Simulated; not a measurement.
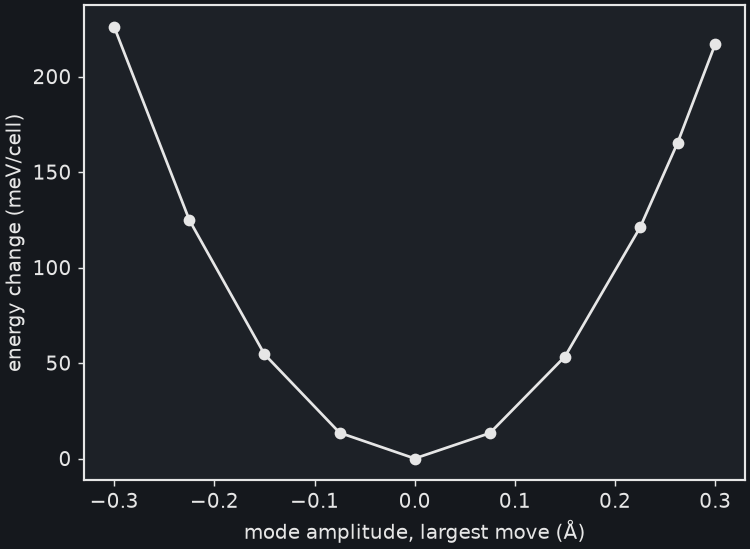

The figure shows the energy change against mode amplitude for InGa₃N₄, space group P3m1 (No. 156).

The given structure:
```yaml
crystal:
  lattice:
    - [3.26399, 0.00000, 0.00000]
    - [-1.63199, 2.82670, 0.00000]
    - [0.00000, 0.00000, 10.71344]
  atoms:
    - { symbol: In, position: [0.00000, 0.00000, 0.99786] }
    - { symbol: Ga, position: [0.66667, 0.33333, 0.25936] }
    - { symbol: Ga, position: [0.66667, 0.33333, 0.73802] }
    - { symbol: Ga, position: [0.00000, 0.00000, 0.49855] }
    - { symbol: N, position: [0.66667, 0.33333, 0.07984] }
    - { symbol: N, position: [0.66667, 0.33333, 0.55610] }
    - { symbol: N, position: [0.00000, 0.00000, 0.31671] }
    - { symbol: N, position: [0.00000, 0.00000, 0.79536] }
```

Displacement pattern for amplitude 1 (x, y, z for each atom, in the order of the cell):
| atom | x | y | z |
| --- | --- | --- | --- |
| In1 | 0.00 | 1.00 | 0.00 |
| Ga2 | 0.00 | 0.00 | 0.00 |
| Ga3 | 0.00 | −0.81 | 0.00 |
| Ga4 | 0.00 | −0.71 | 0.00 |
| N5 | 0.00 | 0.90 | 0.00 |
| N6 | 0.00 | −0.71 | 0.00 |
| N7 | 0.00 | −0.06 | 0.00 |
| N8 | 0.00 | −0.74 | 0.00 |

Calculation: a normal mode of the cell frozen into a crystal at growing amplitude, by plane-wave density functional theory with PAW datasets, free energies less that of the undisturbed cell, pressure positive in compression; scalar-relativistic. Level: PBEsol, no spin polarisation.

```
       setting                   value
   wave cutoff                  420 eV
        k mesh                 12×12×4
   occupations                Gaussian
smearing width                 0.05 eV
       k shift  (0, 0, 0) (mesh steps)
         start                 relaxed
```

From this curve and the settings, what does the calculation give for the force along the mode, pressure and gap on the k mesh at the same points?

The force along the mode falls from 1.56 eV/Å at mode amplitude −0.3000 Å to −1.47 eV/Å at 0.3000 Å, and changes sign near 0.000 Å. The pressure goes from −0.664 GPa at mode amplitude −0.3000 Å to −0.667 GPa at 0.3000 Å, not monotonically, with a high of 0.003 GPa at 0.0000 Å. The gap on the k mesh stays open and runs from 0.645 eV at mode amplitude −0.3000 Å to 0.702 eV at 0.3000 Å.

```json
{"mode amplitude, largest move (Å)": "-0.3000", "force along the mode (eV/Å)": "1.56", "pressure (GPa)": "-0.664", "gap on the k mesh (eV)": "0.645"}
{"mode amplitude, largest move (Å)": "-0.2250", "force along the mode (eV/Å)": "1.14", "pressure (GPa)": "-0.400", "gap on the k mesh (eV)": "0.654"}
{"mode amplitude, largest move (Å)": "-0.1500", "force along the mode (eV/Å)": "0.74", "pressure (GPa)": "-0.186", "gap on the k mesh (eV)": "0.661"}
{"mode amplitude, largest move (Å)": "-0.0750", "force along the mode (eV/Å)": "0.36", "pressure (GPa)": "-0.046", "gap on the k mesh (eV)": "0.670"}
{"mode amplitude, largest move (Å)": "0.0000", "force along the mode (eV/Å)": "0.00", "pressure (GPa)": "0.003", "gap on the k mesh (eV)": "0.683"}
{"mode amplitude, largest move (Å)": "0.0750", "force along the mode (eV/Å)": "-0.36", "pressure (GPa)": "-0.046", "gap on the k mesh (eV)": "0.676"}
{"mode amplitude, largest move (Å)": "0.1500", "force along the mode (eV/Å)": "-0.72", "pressure (GPa)": "-0.185", "gap on the k mesh (eV)": "0.682"}
{"mode amplitude, largest move (Å)": "0.2250", "force along the mode (eV/Å)": "-1.09", "pressure (GPa)": "-0.400", "gap on the k mesh (eV)": "0.693"}
{"mode amplitude, largest move (Å)": "0.2625", "force along the mode (eV/Å)": "-1.28", "pressure (GPa)": "-0.528", "gap on the k mesh (eV)": "0.698"}
{"mode amplitude, largest move (Å)": "0.3000", "force along the mode (eV/Å)": "-1.47", "pressure (GPa)": "-0.667", "gap on the k mesh (eV)": "0.702"}
```

Timing: 10 of the runs behind this (PBEsol single point; inputs of 8 atoms) needed 21 to 87 s of wall time each (median 29 s), on 2 threads of Arm Neoverse V1 or Arm Neoverse V2. Launch command: `dft run input.yaml --threads 2 --pin off --max-ram 5120MiB --backend cpu --events-out ev --progress --plain --runs-dir out`. The hosts were shared, so the times are rough. The program was a development build.
